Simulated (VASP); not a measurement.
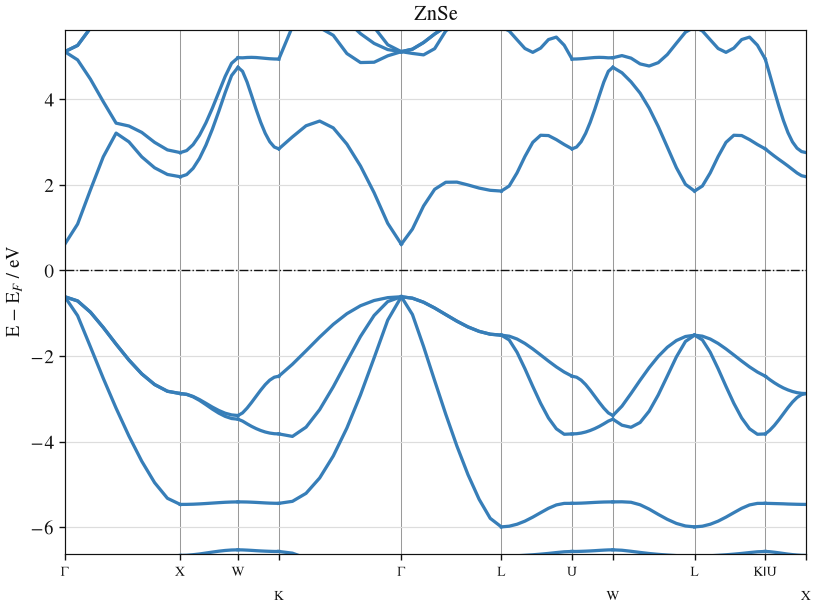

Band structure. Energies are counted from the Fermi level, put mid-gap where there is a gap.

System: zincblende ZnSe, space group F-43m, 2 atoms in the primitive cell.

Space group F-43m (No. 216). a = 5.640 Å, b = 5.640 Å, c = 5.640 Å, α = 90.00°, β = 90.00°, γ = 90.00°
```csv
atom,site,symmetry,x,y,z
Zn,4a,-43m,0.0000,0.0000,0.0000
Se,4d,-43m,0.2500,0.2500,0.7500
```

VASP 6.6.1; PBEsol, VASP PAW PBE potentials, release 64 (Zn, Se), no spin polarisation, no spin-orbit coupling, 8×8×8 k mesh, 520 eV cutoff, Gaussian smearing of 0.02 eV.

Q: What does the band structure say about the gap?

A: A semiconductor. The gap along this path is 1.23 eV and direct: both edges lie at Γ.

Q: What are the direct gaps at Γ, K and X?

A: The direct gaps are 1.23 eV at Γ, 5.31 eV at K and 5.07 eV at X.

Q: How much do the top valence band and the lowest conduction band disperse along the path?

A: The top valence band spans 2.8 eV and the lowest conduction band 4.1 eV.

Q: How many bands meet at the valence-band top?

A: Three bands meet at the valence-band top at Γ: it is triply degenerate (spin aside).

The PAW data sets were made with another functional. Spin-orbit coupling is left out, which matters for Se. LDA, GGA and most meta-GGA functionals understate gaps. The cell was derived from a database entry in an earlier step, so it needn't be the measured one.

The PBEsol band structure behind this (2 atoms in its input) took 51 s (wall time) on one MPI rank of Intel Xeon Platinum 8259CL (Skylake/Cascade Lake). Launch command: `mpirun -np 1 vasp_std > vasp.out`. The host was shared, so the time is rough.
